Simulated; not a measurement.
**Al: density, localisation and related maps**

Input

```
crystal:
  lattice:
    - [-0.1517985, 2.02398, 2.02398]
    - [1.8721815, 0.0, 1.8721815]
    - [2.02398, 2.02398, -0.1517985]
  atoms:
    - { symbol: Al, position: [0.0, 0.0, 0.0] }
basis:
  ecutwfc: 420
kpoints:
  mp_grid: { grid: [20, 20, 20] }
hamiltonian:
  xc: pbesol
scf:
  occupations: { method: gaussian, width: 0.15 }
output:
  forces: true
  stress: true
  eigenvalues: true
  write_density: true
  write_potential: true
  elf: true
  volumetric_format: npy
```

Launched as:

```sh
dft run input.yaml --threads 1 --pin off --max-ram 2560MiB --backend cpu --events-out ev --progress --plain --runs-dir out
```

Below, planes, directions and counts refer to the conventional cell (a = 2.65 Å, b = 3.08 Å, c = 4.05 Å, α = 90.00°, β = 90.00°, γ = 90.00°).

Space group Immm; changed on purpose from its base cell (strain -0.1500 x Voigt [0, 0, 0, 0, 1, 0], atoms carried along); computed without spin polarisation.

Method: DFT PBEsol, scalar-relativistic, plane waves, PAW.

Core electrons are frozen (PAW), and the valence fields are smoothed inside the atomic spheres.

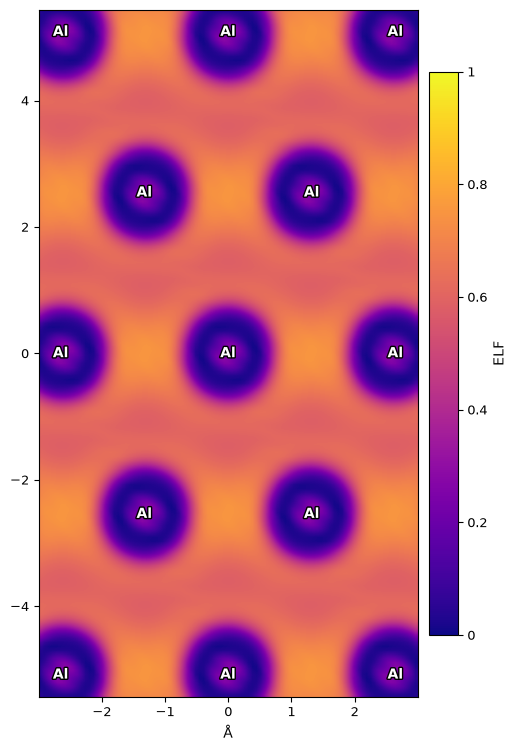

Figure 1. ELF on the (011̄) plane of the conventional cell.

**What does the map show?**

The section cuts through Al sites. Al–Al (2.65 Å): the ELF peaks at about 0.75 between the atoms. Al–Al (2.87 Å): the ELF peaks at about 0.65 between the atoms.

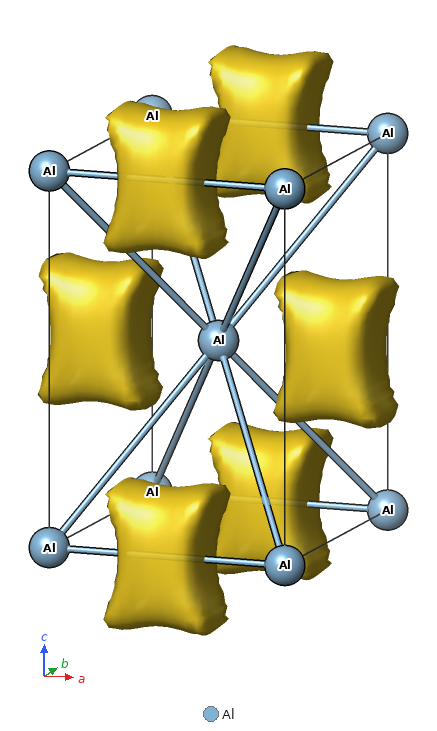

Figure 2. Isosurface of the electron localisation function at 0.65 (yellow), seen slightly off an axis. Core shells and regions of very low density are left out. Sticks mark near contacts.

**Identify the bonds, lone pairs and shells in this picture.**

At this value the surface marks out two regions between bonded Al–Al atoms, counted in one cell of 2 atoms. Any copies at cell faces, edges or corners count once.

**Does the calculation give a band gap?**

It has no gap at the Fermi level at this level of theory.

Cost: the PBEsol single point behind this took 3.5 s of wall time on one thread of AMD EPYC 9R45 (Zen 5), with a peak memory of 0.46 GiB. The host was shared with other jobs. The program was a development build.
